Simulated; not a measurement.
**Field-gradient calculation, with input and output: CoSi2**

The run: field-gradient calculation of CoSi2 (Fm-3m, 3 atoms in the cell). Method and program: DFT, PBE, plane waves, PAW, spin-polarised.

The structure derives from an entry of the Crystallography Open Database. Some settings of this run were made unusual or wrong on purpose. Figures and captions count atoms from 1; the log counts them from 0 in places.

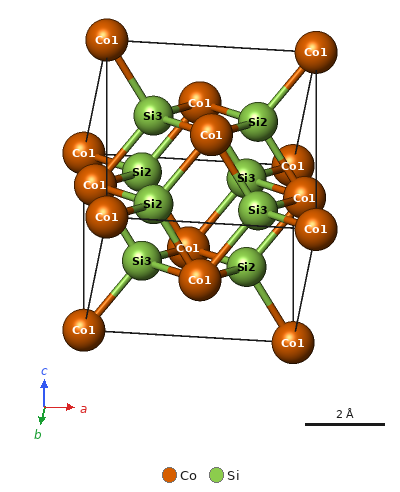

Fig. 1: The structure as given in the input (ball-and-stick view of the cell 4 times as large as that of the calculation, set on its symmetry axes, seen at an oblique angle; atoms are numbered from 1 in the order of the input).

**Outcome**

```tsv
quantity	value
outcome	converged
space group (tolerance 0.01 Å)	Fm-3m (225)
electrons treated	25
free energy	−6399.1795 eV
Fermi energy	12.784 eV
net moment of the cell	0.00 μB
integrated absolute moment	0.00 μB
pressure	−0.52 GPa
field gradient V_zz (10²¹ V/m²)	zero at all sites
largest force (length of the vector)	under 0.001 eV/Å
hardware	1 thread of Intel Xeon @ 2.50GHz (Skylake/Cascade Lake), 64 GiB of memory available, shared host
wall time	31 s
peak memory	0.65 GiB
```

**Notes**

The input was spoiled on purpose: a spin that needn't suit the system (`magnetization`). It hardly changed the energy here: the run converged to that of the sound run within 1 meV per atom. Warnings of the run: starting moments were lost or changed.

**Input**
```yaml
crystal:
  lattice:
    - [0.0, 2.6825, 2.6825]
    - [2.6825, 0.0, 2.6825]
    - [2.6825, 2.6825, 0.0]
  atoms:
    - { symbol: Co, position: [0.0, 0.0, 0.0], spin: 2.0 }
    - { symbol: Si, position: [0.25, 0.25, 0.25] }
    - { symbol: Si, position: [0.75, 0.75, 0.75] }
magnetization:
  spin_polarized: true
  initial_magnetization: 40
kpoints:
  mp_grid: { grid: [15, 15, 15] }
scf:
  occupations: { method: fermi_dirac, width: 0.05 }
  max_iter: 80
hamiltonian:
  xc: pbe
  pseudopotentials: { kind: paw }
output:
  forces: true
  stress: true
  populations: true
  efg: { quadrupole_moments_barn: { Co: 0.42 }, contact_densities: true }
```

Launch command:
```bash
dft run input.yaml --threads 1 --pin off --max-ram 3072MiB --backend cpu --events-out ev --progress --plain --runs-dir out
```

**Output**
```
Warning: where an SCF of this run starts from atoms to list the orders of its open shells, Si (sites 1, 2, from 0) starts with 2.00 μB on its 3p shell, in the place of the 19.00 μB that the deck gives it: its open shells can hold no more by Hund's first rule. To start from spheres of the given moment, type scf.initial_density.shell_occupations: []
Engine: dft, x86_64-unknown-linux-gnu
Pseudopotentials: kind: paw
Pseudopotential: Co, paw, valence charge 17, recommended cutoff 420 eV (normal), Co.paw
Pseudopotential: Si, paw, valence charge 4, recommended cutoff 420 eV (normal), Si.paw
Functional definition: PBE
  parameter kappa = 0.804
  parameter beta = 0.06672455060314922
  exchange = pbe_x(kappa = kappa, mu = beta*pi^2/3)
  correlation = pbe_c(beta = beta)
Crystal: 3 atoms, lattice volume = 38.606 Å³
Basis set: ecut = 420 eV, 749 PW (Γ), exchange–correlation on 54×54×54 points (8 copies of the dense FFT grid, shifted against one another)
Bands: 39, of which v1, the nominal top of the filled ones, is band 13 counted from 1 (12 counted from 0)
Symmetry: 48 space group operations
Space group: Fm-3m (ITA 225), of the structure as read, at distance tolerance 3.4e-5 Å
Magnetic group: BNS 225.116 (UNI 1618), of the structure as read, at distance tolerance 3.4e-5 Å
k-points: 120 of 3375
Non-local potential: Co, projectors of the file, l = 0: 3, l = 1: 2, l = 2: 3, l = 3: 1
Non-local potential: Si, projectors of the file, l = 0: 2, l = 1: 2, l = 2: 2
PAW form: soft (Blöchl's): semilocal exchange-correlation on the pseudo side does not see the compensation charge
PAW one-centre angular grid: Co, 590 points (default); XC on 64 Gauss nodes
PAW one-centre angular grid: Si, 110 points (default); XC on 64 Gauss nodes
Initial density: superposition of atomic densities (chi_scale 0.1, normalization cell)
Starting moments: Σ|m| = 40 μB on 3 of 3 sites
Initial wavefunctions: pseudopotential atomic-orbital guess
Functional: x = pbe(κ = 0.804, μ = 0.2195149727645171), c = pbe(β = 0.06672455060314922)
SCF iter   1: F=—  HF=-6395.210396 eV  |F-HF|=—  |Δ(HF+E_count)|=         —  Δρ=1.87e-1 (↑1.87e-1 ↓1.40e-1)  dr2=1.50e0  dr2_m=9.10e0  M=0.604 μB ∫|m|=0.609 μB  β_m=0.30  ethr=3.10e-3  ⟨swp⟩=6.2  Hψ=44565  notcnv=0  defer=314
Mixer restart at iter 1: flushing history
preconditioner: auto → Kerker (q_TF=auto, 2.538 Å⁻¹)  [metal: Δε(μ)=0.013 eV  Ē_g=22.035 eV  σ=0.050 eV  W_gap=0.06  n_scr=14 (ndim 8)  ℏωp=24.6 eV  f_vac=0.000  D(μ)=1.51/eV (n_scr^D=14)]
spin=Collinear: Kerker preconditioning applied to the charge; magnetization (m = ρ↑ − ρ↓) channel mixes plain (no charge-response kernel on spin).
SCF iter   2: F=—  HF=-6396.065658 eV  |F-HF|=—  |Δ(HF+E_count)|=   8.55e-1  Δρ=1.28e-1 (↑1.05e-1 ↓1.28e-1)  dr2=1.30e0  dr2_m=4.64e0  M=0.424 μB ∫|m|=0.446 μB  β_m=0.62  ethr=3.10e-3  ⟨swp⟩=2.1  Hψ=14888  notcnv=0  defer=2513
SCF iter   3: F=—  HF=-6399.961051 eV  |F-HF|=—  |Δ(HF+E_count)|=    3.90e0  Δρ=8.00e-2 (↑8.00e-2 ↓5.30e-2)  dr2=2.95e0  dr2_m=1.15e-1  M=0.091 μB ∫|m|=0.122 μB  β_m=0.51  ethr=3.10e-3  ⟨swp⟩=3.0  Hψ=19339  notcnv=0  defer=2764
SCF iter   4: F=—  HF=-6399.200459 eV  |F-HF|=—  |Δ(HF+E_count)|=   7.61e-1  Δρ=9.64e-3 (↑9.64e-3 ↓6.63e-3)  dr2=1.66e-1  dr2_m=4.92e-3  M=0.025 μB ∫|m|=0.046 μB  β_m=0.70  ethr=3.10e-3  ⟨swp⟩=2.0  Hψ=17871  notcnv=0  defer=2772
SCF iter   5: F=—  HF=-6399.170507 eV  |F-HF|=—  |Δ(HF+E_count)|=   3.00e-2  Δρ=5.74e-3 (↑5.74e-3 ↓5.12e-3)  dr2=2.66e-2  dr2_m=3.33e-4  M=0.011 μB ∫|m|=0.015 μB  β_m=0.85  ethr=6.66e-4  ⟨swp⟩=2.0  Hψ=13815  notcnv=0  defer=2776
SCF iter   6: F=—  HF=-6399.181104 eV  |F-HF|=—  |Δ(HF+E_count)|=   1.06e-2  Δρ=5.98e-3 (↑5.41e-3 ↓5.98e-3)  dr2=3.24e-2  dr2_m=3.03e-5  M=-0.000 μB ∫|m|=0.001 μB  β_m=0.92  ethr=1.06e-4  ⟨swp⟩=1.7  Hψ=10676  notcnv=0  defer=2774
SCF iter   7: F=—  HF=-6399.179343 eV  |F-HF|=—  |Δ(HF+E_count)|=   1.76e-3  Δρ=1.28e-3 (↑1.28e-3 ↓1.18e-3)  dr2=1.77e-3  dr2_m=1.07e-6  M=-0.000 μB ∫|m|=0.001 μB  β_m=0.96  ethr=1.06e-4  ⟨swp⟩=3.0  Hψ=15852  notcnv=0  defer=2777
SCF iter   8: F=—  HF=-6399.179480 eV  |F-HF|=—  |Δ(HF+E_count)|=   1.37e-4  Δρ=1.28e-4 (↑1.19e-4 ↓1.28e-4)  dr2=3.62e-5  dr2_m=3.35e-7  M=-0.000 μB ∫|m|=0.000 μB  β_m=0.98  ethr=7.07e-6  ⟨swp⟩=1.0  Hψ=9528  notcnv=0  defer=2777
SCF iter   9: F=—  HF=-6399.179495 eV  |F-HF|=—  |Δ(HF+E_count)|=   1.44e-5  Δρ=2.55e-5 (↑2.55e-5 ↓2.45e-5)  dr2=1.28e-6  dr2_m=3.68e-8  M=-0.000 μB ∫|m|=0.000 μB  β_m=0.99  ethr=1.45e-7  ⟨swp⟩=2.1  Hψ=10090  notcnv=0  defer=2777
SCF iter  10: F=—  HF=-6399.179496 eV  |F-HF|=—  |Δ(HF+E_count)|=   1.26e-6  Δρ=1.64e-5 (↑1.33e-5 ↓1.64e-5)  dr2=2.48e-7  dr2_m=1.15e-9  M=-0.000 μB ∫|m|=0.000 μB  β_m=1.00  ethr=5.13e-9  ⟨swp⟩=2.0  Hψ=10187  notcnv=0  defer=2777
SCF iter  11: F=—  HF=-6399.179496 eV  |F-HF|=—  |Δ(HF+E_count)|=  2.35e-10  Δρ=2.65e-6 (↑2.65e-6 ↓2.65e-6)  dr2=9.43e-9  dr2_m=2.82e-12  M=-0.000 μB ∫|m|=0.000 μB  β_m=1.00  ethr=9.94e-10  ⟨swp⟩=1.1  Hψ=9372  notcnv=0  defer=2777
SCF iter  12: F=-6399.179496 eV  HF=-6399.179496 eV  |F-HF|=6.47e-9  |Δ(HF+E_count)|=   1.20e-9  Δρ=2.51e-6 (↑2.50e-6 ↓2.51e-6)  dr2=7.38e-9  dr2_m=2.61e-13  M=-0.000 μB ∫|m|=0.000 μB  ethr=3.77e-11  ⟨swp⟩=8.6  Hψ=45777  notcnv=0
SCF 1 converged in 12 iterations: F = -6399.179496 eV  dr2 = 7.38e-9
  greatest PAW one-centre occupation: 1.000 electrons in one spin orbital (limit 2), on the Co atom at site 0 (counted from 0), in its partial waves of l = 0
```

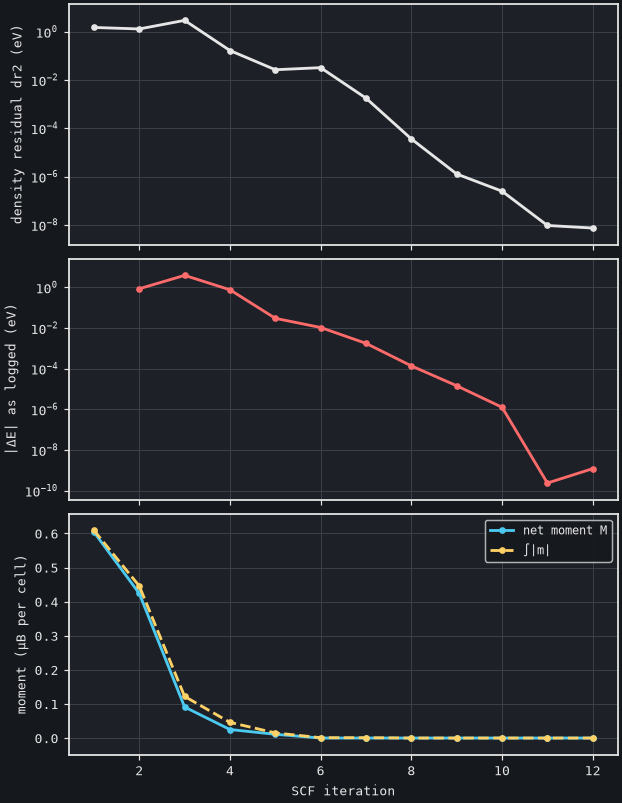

Fig. 2: Convergence of the self-consistent field: density residual dr2, size of the energy change and magnetic moment against the SCF iteration. The residual comes down, with one marked jump up, by a factor of about 2.5, at step 3. The net moment goes from 0.6 to 0.0 μB per cell, and ∫|m| falls to zero.

```
WARN: the starting moments were not kept: the SCF closed with an absolute magnetisation of 7.6e-7 μB, where they sum to 40 μB in size (3 sites). That is at most 0.1 of that sum. Measured as dr2_m measures the in/out step, that magnetisation stands 9.2e-14 eV from none, at or under the dr2_threshold of 1.0e-7 eV: it is no larger than a step whose dr2_m would equal this threshold. The system may hold no moment; this SCF shows only that its start led to no more than that. To try another start: raise the starting moments (crystal.atoms[].spin, magnetization.per_species, magnetization.initial_magnetization, or on a non-collinear deck that types none of these the spinor_matrix: blocks that start its atoms; where the total moment is fixed, keep their sum and leave initial_magnetization as it is; typed ones take the place of any that the run laid by itself, positive ones on a crystal's lanthanoids without a Hubbard term where scf.initial_density.shell_occupations: [] is typed) or, if the notice of its spin-set hold's release reads "site moments contracting" or "site moments show no strong build", lengthen the hold (scf.mixing.spin_hold: { on: { confirm: 4 } }). Each may lead to a state that holds a moment. A second SCF, from the converged charge density, with the starting moments and any scf.initial_density.shell_occupations laid on it anew, would have followed, and was not run: the deck does not ask for one (magnetization.retry_lost_moments is false, the default). To let it run, set magnetization.retry_lost_moments: true and run the deck again, where that key's refused combinations let it; where memory then withholds it, that run's warning says so.
SCF converged after 12 iterations
Magnetization: -0.0000 μB (12.5000 up, 12.5000 down)
Absolute magnetization: 0.0000 μB (∫|ρ↑−ρ↓|, with the PAW one-centre terms)
Spin contamination: 0.0000 ħ² per cell (⟨S²⟩ above its minimum at these occupations)
Per-site moments (μB) at R_I (Å): [(-2.4336685369984716e-7, 0.9582841725813496), (3.1191380925377155e-8, 0.9582841725813496), (3.119138084650146e-8, 0.9582841725813496)]
Free energy (F): -6399.179496 eV
Harris-Foulkes:  -6399.179496 eV  (|F-HF|=6.47e-9)
Internal energy: -6399.170232 eV  (E = F + TS)
E sigma→0 (E₀):  -6399.174864 eV
Entropy (-TS):   -0.009264 eV (-3.088 meV/atom)
Fermi energy:    12.784346 eV
--- Per-component energies (eV) ---
  E_band       = -285.889951
  E_kinetic    = 547.104705
  E_local      = -4101.773064  (includes V_loc(G=0)·N_el)
  E_nonlocal   = 501.149434
  E_hartree    = 1784.252752
  E_xc         = -273.945104
  E_vxc        = -305.050280  (∫ρ·V_xc dr)
  E_paw        = -2541.362035  (= ΣΔE_a)
  E_vpaw       = -495.833642  (= ΣTr[D̂ρ^β])
  E_aug_tail   = 0.000165  (compensation charges beyond the density's cutoff)
  E_ewald      = -2314.597084
  E_smearing   = -0.009264  (= −TS)
  E_closure    = 0.000000  (closes the sum)
  Σ components = -6399.179496   (vs F -6399.179496, Δ=0.00e0)
--- Forces (eV/Å), atoms counted from 1 ---
  atom   1  Co    -0.00000000     0.00000000     0.00000000
  atom   2  Si     0.00000000    -0.00000000    -0.00000000
  atom   3  Si    -0.00000000     0.00000000     0.00000000
  max |Σ_I F_I| component: 1.85e-17 eV/Å
--- Stress (GPa, compression-positive) ---
       -0.521928       0.000000      -0.000000
        0.000000      -0.521928      -0.000000
        0.000000       0.000000      -0.521928
  P = ⅓ Tr σ = -0.5219 GPa (-5.219 kbar)
--- PAW observables at the nuclei: V_zz in 10²¹ V/m², potentials from the cell's mean, atoms counted from 1 ---
  atom   1  Co V_zz =    +0.000000   η = 0.0000   by run symmetry: forbidden   C_q = +0.0000 MHz
            electrostatic potential = -3388.313197 V   contact ρ = 114698.833645 e/Å³   contact ρ_s (e/Å³): all electrons -0.000004, valence -0.000004
  atom   2  Si V_zz =    +0.000000   η = 0.0000   by run symmetry: forbidden
            electrostatic potential = -1364.284368 V   contact ρ = 12809.005824 e/Å³   contact ρ_s (e/Å³): all electrons +0.000001, valence +0.000001
  atom   3  Si V_zz =    +0.000000   η = 0.0000   by run symmetry: forbidden
            electrostatic potential = -1364.284368 V   contact ρ = 12809.005824 e/Å³   contact ρ_s (e/Å³): all electrons +0.000001, valence +0.000001
--- Band table (eV; the first three rows and the last of 240) ---
  k-point 0 ↑: bands = ["-81.9455", "-45.2597", "-45.2597", "-45.2597", "-0.2978", "8.7395", "8.7395", "8.7395", "10.9128", "10.9128", "13.5098", "16.2170", "16.2170", "16.2170", "16.2252", "16.2252", "16.2252", "18.4418", "18.4418", "18.4418", "20.9889", "20.9889", "23.3016", "27.6128", "34.7269", "34.7269", "34.7269", "40.2275", "40.2275", "40.2275", "40.6646", "40.6646", "40.9703", "40.9703", "40.9703", "41.6714", "41.6714", "47.2896", "47.2896"]
  k-point 1 ↑: bands = ["-81.9454", "-45.2598", "-45.2597", "-45.2597", "-0.2304", "8.5675", "8.7637", "8.7637", "10.8919", "10.8919", "13.5866", "15.0464", "15.6195", "15.6195", "16.8430", "16.8430", "17.4424", "18.2095", "18.2095", "18.3153", "21.4159", "21.4159", "23.6031", "27.8263", "34.3132", "34.3132", "34.3260", "39.5794", "39.5794", "40.2926", "40.4007", "40.4007", "40.8821", "40.8821", "41.2205", "43.0493", "43.0493", "46.9567", "46.9567"]
  k-point 2 ↑: bands = ["-81.9455", "-45.2601", "-45.2598", "-45.2598", "-0.0291", "8.0952", "8.8327", "8.8327", "10.8399", "10.8399", "13.3730", "14.4566", "15.0348", "15.0348", "17.2163", "17.2163", "17.9947", "18.0837", "18.0837", "18.5718", "22.3889", "22.3889", "24.4679", "28.4301", "33.1865", "33.1865", "33.3274", "39.0271", "39.0271", "39.6403", "39.6403", "40.4860", "41.1002", "41.1002", "41.7660", "45.1516", "45.1516", "46.0657", "46.1596"]
  k-point 119 ↓: bands = ["-81.9454", "-45.2614", "-45.2613", "-45.2606", "4.5999", "4.6850", "6.6648", "7.1153", "10.4261", "10.5407", "10.9100", "11.3860", "12.1280", "16.0614", "16.7239", "18.5915", "19.5965", "22.0336", "23.3127", "25.6215", "25.7452", "26.1453", "26.8510", "29.9081", "30.6277", "31.3391", "31.9846", "32.8637", "33.3517", "35.8585", "36.6682", "36.6722", "39.2398", "39.4742", "39.9598", "41.5389", "44.2061", "45.5575", "46.2120"]
--- Löwdin populations: 3 sites ---
  site symbol       q [e]    m [muB]
     0     Co     16.7170    -0.0000
     1     Si      3.9713     0.0000
     2     Si      3.9713     0.0000
  spilling = 0.013617 (of n_electrons = 25.000000)
```

**File populations.tsv**
```
# site	symbol	l	j	q_up	q_dn
# orbitals = lowdin
# n_electrons = 25.000000
# spilling = 0.013617
0	Co	0_3S	-	0.981235	0.981235
0	Co	0_4S	-	0.292268	0.292268
0	Co	1_3P	-	2.996371	2.996371
0	Co	2_3D	-	4.088632	4.088632
1	Si	0_3S	-	0.613614	0.613614
1	Si	1_3P	-	1.372028	1.372028
2	Si	0_3S	-	0.613614	0.613614
2	Si	1_3P	-	1.372028	1.372028
```
